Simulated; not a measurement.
## What a change does: single-point calculation on Ba$_{2}$LaNbO$_{6}$

System: Ba$_{2}$LaNbO$_{6}$ (Fm-3m, 20 atoms in the cell).
Method of run 1: DFT, PBE, plane waves, PAW, Ueff = 4 eV on O p, no spin polarisation.

The structure derives from a Materials Project entry. Text and figures count atoms from 1; the logs count them from 0 in places.

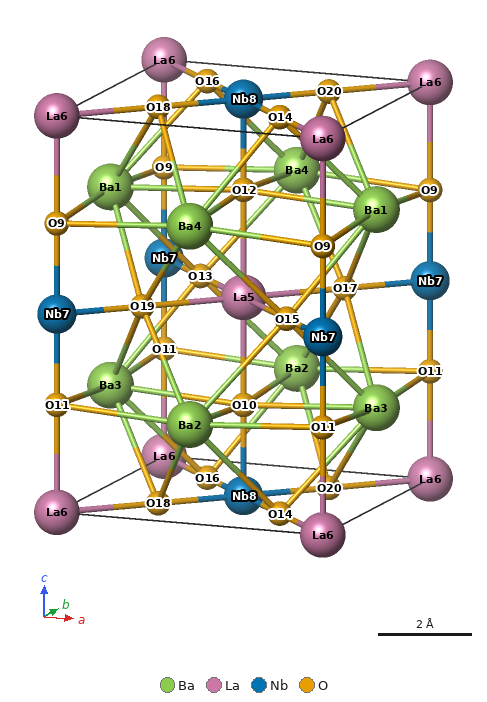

Figure 1. The input geometry (ball-and-stick view of the cell of the calculation, seen slightly off an axis; atoms are numbered from 1 in the order of the input). An atom can appear more than once, as a periodic image.

**Input file, run 1**
```yaml
crystal:
  lattice:
    - [0.0, -4.3726952893, 4.3726952893]
    - [0.0, 4.3726952893, 4.3726952893]
    - [-8.7453905786, 0.0, 0.0]
  atoms:
    - { symbol: Ba, position: [0.0, 0.5, 0.75] }
    - { symbol: Ba, position: [0.5, 0.0, 0.25] }
    - { symbol: Ba, position: [0.0, 0.5, 0.25] }
    - { symbol: Ba, position: [0.5, 0.0, 0.75] }
    - { symbol: La, position: [0.5, 0.5, 0.5] }
    - { symbol: La, position: [0.0, 0.0, 1.0] }
    - { symbol: Nb, position: [0.0, 0.0, 0.5] }
    - { symbol: Nb, position: [0.5, 0.5, 0.0] }
    - { symbol: O, position: [0.0, 0.0, 0.7286668359] }
    - { symbol: O, position: [0.5, 0.5, 0.2286668359] }
    - { symbol: O, position: [0.0, 0.0, 0.2713331641] }
    - { symbol: O, position: [0.5, 0.5, 0.7713331641] }
    - { symbol: O, position: [0.2286668359, 0.7713331641, 0.5] }
    - { symbol: O, position: [0.7286668359, 0.2713331641, 0.0] }
    - { symbol: O, position: [0.7713331641, 0.2286668359, 0.5] }
    - { symbol: O, position: [0.2713331641, 0.7286668359, 0.0] }
    - { symbol: O, position: [0.7713331641, 0.7713331641, 0.5] }
    - { symbol: O, position: [0.2713331641, 0.2713331641, 1.0] }
    - { symbol: O, position: [0.2286668359, 0.2286668359, 0.5] }
    - { symbol: O, position: [0.7286668359, 0.7286668359, 0.0] }
basis:
  ecutwfc: "44.1 Ry"
  xc_grid: 2
kpoints:
  mp_grid: { grid: [2, 2, 2], shift: [0.0, 0.0, 0.0] }
hamiltonian:
  xc: pbe
  hubbard: { sites: [{ species: O, l: p, u_eff: 4.0 }] }
scf:
  occupations: { method: gaussian, width: 0.02 }
output:
  forces: true
  eigenvalues: true
  stress: true
```

Launched with:
```bash
dft run input.yaml --threads 8 --pin off --max-ram 14336MiB --backend cpu --events-out ev --progress --plain --runs-dir out
```

Hardware: 8 threads of Arm Neoverse V2, 24 GiB of memory available, shared host.

**Output, shortened to warnings, some set-up lines, iterations and results (run 1)**
```
Basis set: ecut = 600.0110667240353 eV, 11179 PW (Γ), exchange–correlation on 100×100×144 points (8 copies of the dense FFT grid, shifted against one another)
Symmetry: 32 space group operations
k-points: 6 of 8
Initial density: superposition of atomic densities (chi_scale 0.1, normalization cell, long waves of neutral atoms under a Hubbard term (reshape's long-wave potential 0.01 eV rms, cloud 2.81 Å wide))
[...]
SCF iter   1: F=—  HF=-52227.494898 eV  |F-HF|=—  |Δ(HF+E_count)|=         —  Δρ=6.60e-2  dr2=3.90e1  ethr=3.10e-3  ⟨swp⟩=8.0  Hψ=2458  notcnv=0
SCF iter   2: F=—  HF=-52223.234283 eV  |F-HF|=—  |Δ(HF+E_count)|=    4.26e0  Δρ=3.24e-2  dr2=5.42e0  ethr=3.10e-3  ⟨swp⟩=6.0  Hψ=2006  notcnv=0  defer=84
SCF iter   3: F=—  HF=-52223.957511 eV  |F-HF|=—  |Δ(HF+E_count)|=   7.23e-1  Δρ=2.13e-2  dr2=9.71e-1  ethr=3.10e-3  ⟨swp⟩=4.3  Hψ=1118  notcnv=0  defer=84
SCF iter   4: F=—  HF=-52223.853004 eV  |F-HF|=—  |Δ(HF+E_count)|=   1.05e-1  Δρ=6.90e-3  dr2=1.66e-1  ethr=6.07e-4  ⟨swp⟩=2.7  Hψ=1095  notcnv=0  defer=88
SCF iter   5: F=—  HF=-52223.889783 eV  |F-HF|=—  |Δ(HF+E_count)|=   3.68e-2  Δρ=2.58e-3  dr2=2.18e-2  ethr=1.04e-4  ⟨swp⟩=2.7  Hψ=975  notcnv=0  defer=88
SCF iter   6: F=—  HF=-52223.907405 eV  |F-HF|=—  |Δ(HF+E_count)|=   1.76e-2  Δρ=6.09e-4  dr2=1.53e-3  ethr=1.36e-5  ⟨swp⟩=2.8  Hψ=963  notcnv=0  defer=88
SCF iter   7: F=—  HF=-52223.909330 eV  |F-HF|=—  |Δ(HF+E_count)|=   1.93e-3  Δρ=1.01e-4  dr2=4.97e-5  ethr=9.57e-7  ⟨swp⟩=2.0  Hψ=943  notcnv=0  defer=88
SCF iter   8: F=—  HF=-52223.908976 eV  |F-HF|=—  |Δ(HF+E_count)|=   3.54e-4  Δρ=5.18e-5  dr2=7.64e-6  ethr=3.11e-8  ⟨swp⟩=2.0  Hψ=1042  notcnv=0  defer=88
SCF iter   9: F=—  HF=-52223.908976 eV  |F-HF|=—  |Δ(HF+E_count)|=   1.21e-7  Δρ=2.63e-5  dr2=1.93e-6  ethr=4.77e-9  ⟨swp⟩=2.0  Hψ=914  notcnv=0  defer=88
SCF iter  10: F=—  HF=-52223.908976 eV  |F-HF|=—  |Δ(HF+E_count)|=   7.76e-9  Δρ=7.29e-6  dr2=1.58e-7  ethr=1.20e-9  ⟨swp⟩=2.0  Hψ=915  notcnv=0  defer=88
SCF iter  11: F=-52223.908976 eV  HF=-52223.908976 eV  |F-HF|=2.72e-9  |Δ(HF+E_count)|=   1.92e-8  Δρ=1.49e-6  dr2=7.03e-9  ethr=6.25e-11  ⟨swp⟩=17.8  Hψ=3808  notcnv=0
SCF 1 converged in 11 iterations: F = -52223.908976 eV  dr2 = 7.03e-9
SCF converged after 11 iterations
Free energy (F): -52223.908976 eV
Harris-Foulkes:  -52223.908976 eV  (|F-HF|=2.72e-9)
Internal energy: -52223.908976 eV  (E = F + TS)
E sigma→0 (E₀):  -52223.908976 eV
Fermi energy:    9.780837 eV
--- Per-component energies (eV) ---
  E_band       = -476.863188
  E_kinetic    = 3961.307192
  E_local      = -8379.433572  (includes V_loc(G=0)·N_el)
  E_nonlocal   = 1221.520788
  E_hartree    = 3064.195585
  E_xc         = -2200.435484
  E_vxc        = -2409.266614  (∫ρ·V_xc dr)
  E_hubbard    = 17.626853  (on-site DFT+U / exact-exchange correction)
  E_vhub       = -88.151189  (the Hubbard potential's part of the band-sum identity)
  E_paw        = -39777.572213  (= ΣΔE_a)
  E_vpaw       = -911.240244  (= ΣTr[D̂ρ^β])
  E_aug_tail   = 0.007320  (compensation charges beyond the density's cutoff)
  E_ewald      = -10131.125445
  E_smearing   = -0.000000  (= −TS)
  E_closure    = -0.000000  (closes the sum)
  Σ components = -52223.908976   (vs F -52223.908976, Δ=0.00e0)
--- Forces (eV/Å), atoms counted from 1 ---
  atom   1  Ba    -0.00000000    -0.00000000     0.00000000
  atom   2  Ba     0.00000000     0.00000000     0.00000000
  atom   3  Ba    -0.00000000     0.00000000    -0.00000000
  atom   4  Ba     0.00000000     0.00000000     0.00000000
  atom   5  La     0.00000000     0.00000000    -0.00000000
  atom   6  La     0.00000000     0.00000000     0.00000000
  atom   7  Nb     0.00000000     0.00000000    -0.00000000
  atom   8  Nb     0.00000000    -0.00000000     0.00000000
  atom   9  O      0.02021494     0.00000000    -0.00000000
  atom  10  O      0.02021494     0.00000000    -0.00000000
  atom  11  O     -0.02021494    -0.00000000     0.00000000
  atom  12  O     -0.02021494    -0.00000000     0.00000000
  atom  13  O      0.00000000     0.00717351    -0.00000000
  atom  14  O      0.00000000     0.00717351     0.00000000
  atom  15  O      0.00000000    -0.00717351    -0.00000000
  atom  16  O      0.00000000    -0.00717351     0.00000000
  atom  17  O      0.00000000    -0.00000000     0.00717351
  atom  18  O      0.00000000    -0.00000000     0.00717351
  atom  19  O      0.00000000     0.00000000    -0.00717351
  atom  20  O      0.00000000     0.00000000    -0.00717351
  max |Σ_I F_I| component: 3.47e-18 eV/Å
--- Stress (GPa, compression-positive) ---
       -0.100452      -0.000000       0.000000
       -0.000000       0.175707      -0.000000
        0.000000      -0.000000       0.175707
  P = ⅓ Tr σ = 0.0837 GPa (0.837 kbar)
Occupation matrices written to [file]
```

For run 2 the input was changed thus:
```diff
-  ecutwfc: "44.1 Ry"
+  ecutwfc: 420
+  write_density: true
+  write_potential: true
+  elf: true
+  volumetric_format: npy
```

Predict how the results change.

The free energy of run 2 is 3.3 meV per atom higher, which measures how much it depends on this numerical setting. More plane waves can only lower the energy of a fixed Hamiltonian, so the higher cutoff gives the lower value. The SCF takes 10 iterations against 11. The plane waves at Γ go from 11179 to 6569.

**Output, shortened to warnings, some set-up lines, iterations and results (run 2)**
```
Basis set: ecut = 420 eV, 6569 PW (Γ), exchange–correlation on 90×90×120 points (8 copies of the dense FFT grid, shifted against one another)
Symmetry: 32 space group operations
k-points: 6 of 8
Initial density: superposition of atomic densities (chi_scale 0.1, normalization cell, long waves of neutral atoms under a Hubbard term (reshape's long-wave potential 0.01 eV rms, cloud 2.81 Å wide))
[...]
SCF iter   1: F=—  HF=-52227.437891 eV  |F-HF|=—  |Δ(HF+E_count)|=         —  Δρ=6.61e-2  dr2=3.90e1  ethr=3.10e-3  ⟨swp⟩=7.8  Hψ=2428  notcnv=0
SCF iter   2: F=—  HF=-52223.172658 eV  |F-HF|=—  |Δ(HF+E_count)|=    4.27e0  Δρ=3.25e-2  dr2=5.43e0  ethr=3.10e-3  ⟨swp⟩=5.5  Hψ=1992  notcnv=0  defer=84
SCF iter   3: F=—  HF=-52223.891528 eV  |F-HF|=—  |Δ(HF+E_count)|=   7.19e-1  Δρ=2.13e-2  dr2=9.76e-1  ethr=3.10e-3  ⟨swp⟩=4.2  Hψ=1097  notcnv=0  defer=84
SCF iter   4: F=—  HF=-52223.785774 eV  |F-HF|=—  |Δ(HF+E_count)|=   1.06e-1  Δρ=6.86e-3  dr2=1.64e-1  ethr=6.10e-4  ⟨swp⟩=2.8  Hψ=1073  notcnv=0  defer=88
SCF iter   5: F=—  HF=-52223.823650 eV  |F-HF|=—  |Δ(HF+E_count)|=   3.79e-2  Δρ=2.54e-3  dr2=2.14e-2  ethr=1.03e-4  ⟨swp⟩=2.7  Hψ=901  notcnv=0  defer=88
SCF iter   6: F=—  HF=-52223.840970 eV  |F-HF|=—  |Δ(HF+E_count)|=   1.73e-2  Δρ=5.80e-4  dr2=1.39e-3  ethr=1.34e-5  ⟨swp⟩=2.8  Hψ=963  notcnv=0  defer=88
SCF iter   7: F=—  HF=-52223.842819 eV  |F-HF|=—  |Δ(HF+E_count)|=   1.85e-3  Δρ=9.56e-5  dr2=4.54e-5  ethr=8.69e-7  ⟨swp⟩=2.0  Hψ=1002  notcnv=0  defer=88
SCF iter   8: F=—  HF=-52223.842717 eV  |F-HF|=—  |Δ(HF+E_count)|=   1.01e-4  Δρ=1.73e-5  dr2=1.26e-6  ethr=2.84e-8  ⟨swp⟩=2.0  Hψ=1012  notcnv=0  defer=88
SCF iter   9: F=—  HF=-52223.842718 eV  |F-HF|=—  |Δ(HF+E_count)|=   1.14e-6  Δρ=7.85e-6  dr2=1.72e-7  ethr=7.89e-10  ⟨swp⟩=2.0  Hψ=970  notcnv=0  defer=88
SCF iter  10: F=-52223.842718 eV  HF=-52223.842718 eV  |F-HF|=4.91e-8  |Δ(HF+E_count)|=   2.12e-9  Δρ=4.94e-6  dr2=6.42e-8  ethr=6.25e-11  ⟨swp⟩=22.8  Hψ=6000  notcnv=0
SCF 1 converged in 10 iterations: F = -52223.842718 eV  dr2 = 6.42e-8
SCF converged after 10 iterations
Free energy (F): -52223.842718 eV
Harris-Foulkes:  -52223.842718 eV  (|F-HF|=4.91e-8)
Internal energy: -52223.842718 eV  (E = F + TS)
E sigma→0 (E₀):  -52223.842718 eV
Fermi energy:    9.780590 eV
--- Per-component energies (eV) ---
  E_band       = -476.907130
  E_kinetic    = 3962.838877
  E_local      = -8379.591092  (includes V_loc(G=0)·N_el)
  E_nonlocal   = 1220.224658
  E_hartree    = 3064.214400
  E_xc         = -2200.831934
  E_vxc        = -2409.770814  (∫ρ·V_xc dr)
  E_hubbard    = 17.626288  (on-site DFT+U / exact-exchange correction)
  E_vhub       = -88.153275  (the Hubbard potential's part of the band-sum identity)
  E_paw        = -39777.228119  (= ΣΔE_a)
  E_vpaw       = -910.913847  (= ΣTr[D̂ρ^β])
  E_aug_tail   = 0.029649  (compensation charges beyond the density's cutoff)
  E_ewald      = -10131.125445
  E_smearing   = -0.000000  (= −TS)
  E_closure    = -0.000000  (closes the sum)
  Σ components = -52223.842718   (vs F -52223.842718, Δ=0.00e0)
--- Forces (eV/Å), atoms counted from 1 ---
  atom   1  Ba     0.00000000     0.00000000     0.00000000
  atom   2  Ba     0.00000000     0.00000000     0.00000000
  atom   3  Ba     0.00000000    -0.00000000    -0.00000000
  atom   4  Ba     0.00000000    -0.00000000    -0.00000000
  atom   5  La     0.00000000     0.00000000     0.00000000
  atom   6  La     0.00000000     0.00000000     0.00000000
  atom   7  Nb     0.00000000    -0.00000000     0.00000000
  atom   8  Nb     0.00000000    -0.00000000    -0.00000000
  atom   9  O      0.01970572    -0.00000000     0.00000000
  atom  10  O      0.01970572    -0.00000000     0.00000000
  atom  11  O     -0.01970572     0.00000000    -0.00000000
  atom  12  O     -0.01970572     0.00000000    -0.00000000
  atom  13  O      0.00000000     0.00676074     0.00000000
  atom  14  O      0.00000000     0.00676074     0.00000000
  atom  15  O      0.00000000    -0.00676074     0.00000000
  atom  16  O      0.00000000    -0.00676074     0.00000000
  atom  17  O      0.00000000     0.00000000     0.00676074
  atom  18  O      0.00000000     0.00000000     0.00676074
  atom  19  O      0.00000000    -0.00000000    -0.00676074
  atom  20  O      0.00000000    -0.00000000    -0.00676074
  max |Σ_I F_I| component: 6.94e-18 eV/Å
--- Stress (GPa, compression-positive) ---
       -0.093207       0.000000       0.000000
        0.000000       0.185482      -0.000000
        0.000000      -0.000000       0.185482
  P = ⅓ Tr σ = 0.0926 GPa (0.926 kbar)
Occupation matrices written to [file]
```

**The two runs side by side**

```tsv
quantity	run 1	run 2
outcome	converged	converged
free energy per atom (eV)	−2611.1954	−2611.1921
gap on the mesh (eV)	3.68	3.68
pressure (GPa)	0.08	0.09
largest force (eV/Å)	0.020	0.020
SCF iterations	11	10
irreducible k-points	6	6
plane waves at Γ	11179	6569
wall time (shared host)	5 s	3.9 s
```
